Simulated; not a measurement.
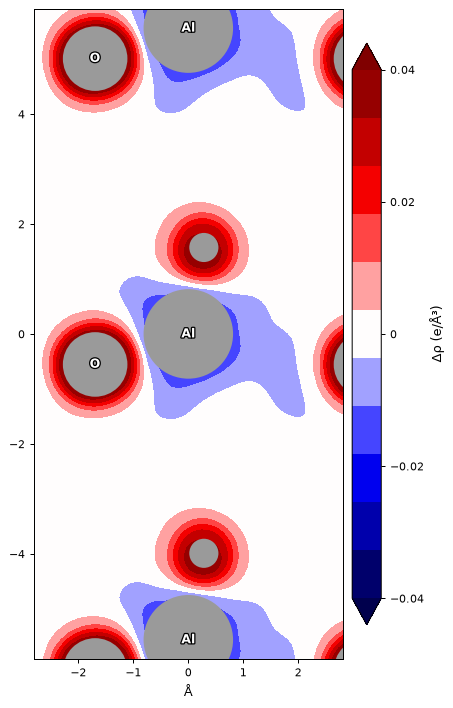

Al$_{2}$O$_{3}$: difference of two self-consistent densities at the same geometry, ρ(r2SCAN) − ρ(LDA), on the (11̄0) plane of the conventional cell. Grey discs cover the cores, where the PAW densities can't be compared. Cores are masked to 0.8 Å (Al) and 0.6 Å (O).

Space group Cmc2_1. This isn't the usual form at ambient conditions. The cell comes from a database of computed structures, not from a measurement.

Both runs: unnamed code, scalar-relativistic, plane waves and PAW, same cutoff, k-points and PAW files (made with PBE).

How does the change of level move the electrons?

Answer. Against LDA, and outside the masked cores, the largest gain lies at the edge of the masked core of O, and the largest loss lies at the edge of the masked core of Al.
- Bader charges are Al +2.51 and O −1.67 e with LDA and Al +2.57 and O −1.72 e with r2SCAN.
- At this volume the pressure is −2 GPa with LDA and 0 GPa with r2SCAN.
- The gap on the mesh is 4.18 eV with LDA and 4.97 eV with r2SCAN.

Timing: of two timed runs behind this (inputs of 10 atoms), the shorter needed 39 s of wall time and the longer 42 s, on 2 threads of AMD EPYC 9R45 (Zen 5). The hosts were shared, so the times are rough. The program was a development build.
